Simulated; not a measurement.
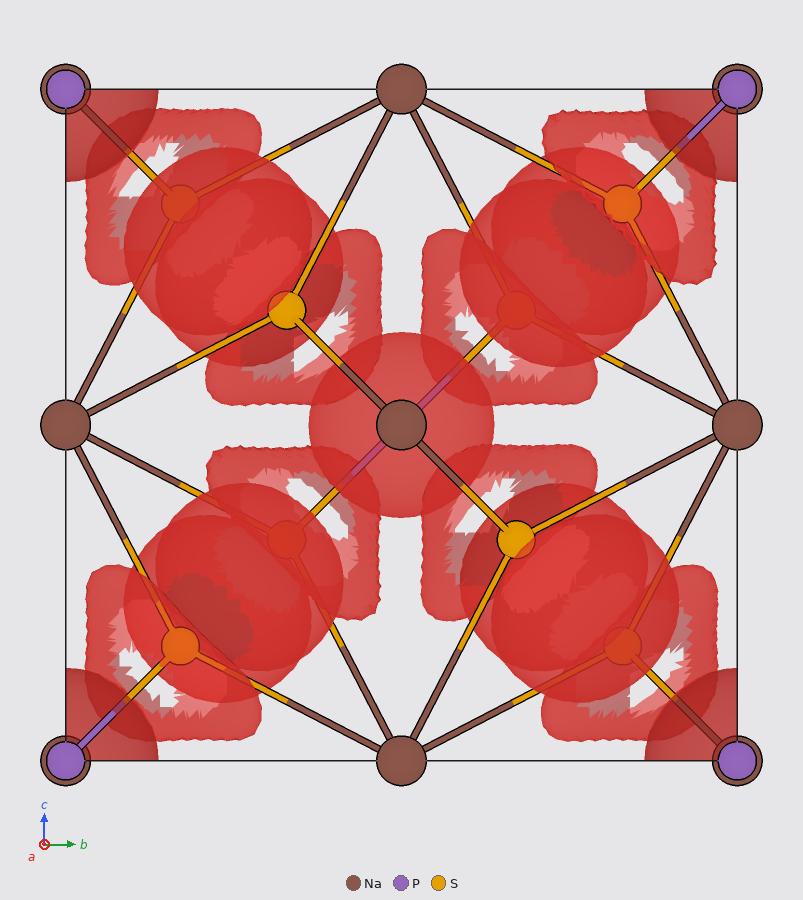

Figure 1: Na3PS4. Where the extra electron sits when 0.1 electron is added to the 8-atom cell of the calculation (uniform compensating background, atoms fixed); the change of density for each carrier, counted positive where the carrier is: red surfaces at +0.01, none at −0.01 1/Å³, in the conventional cell seen along the a axis (the regions close to the nuclei are left out). Cores are masked to 1.0 Å (Na), 0.8 Å (P) and 0.7 Å (S).

Space group I-43m; not relaxed (largest force 0.3 eV/Å). The cell comes from a database of computed structures, not from a measurement.

All numbers below come from an electronic-structure code, DFT PBE, scalar-relativistic, plane waves, PAW.

In a PAW calculation such maps are meaningful between the atoms, not at the nuclei.

**Where does the doped charge go?**

Summed over atomic cells sized by the Bader volumes, the added electron divides as S about 80 %, Na about 10 % and P about 10 %; these cells fill 20 % (Na), under 10 % (P) and 75 % (S) of the volume. Over the whole cell, outside the cores, it is densest at the edge of the masked core of S. The counter-flow of charge adds up to under 0.1 e for each carrier. These are shares of the net change, screening included; the states that take the carrier can be more concentrated.

Of two timed runs behind this (inputs of 8 atoms), the shorter needed 60 s of wall time and the longer 62 s, on 2 threads of Arm Neoverse N1. Launch command: `dft run input.yaml --threads 2 --pin off --max-ram 4096MiB --backend cpu --events-out ev --progress --plain --runs-dir out`. The hosts were shared with other jobs. The program was a development build.
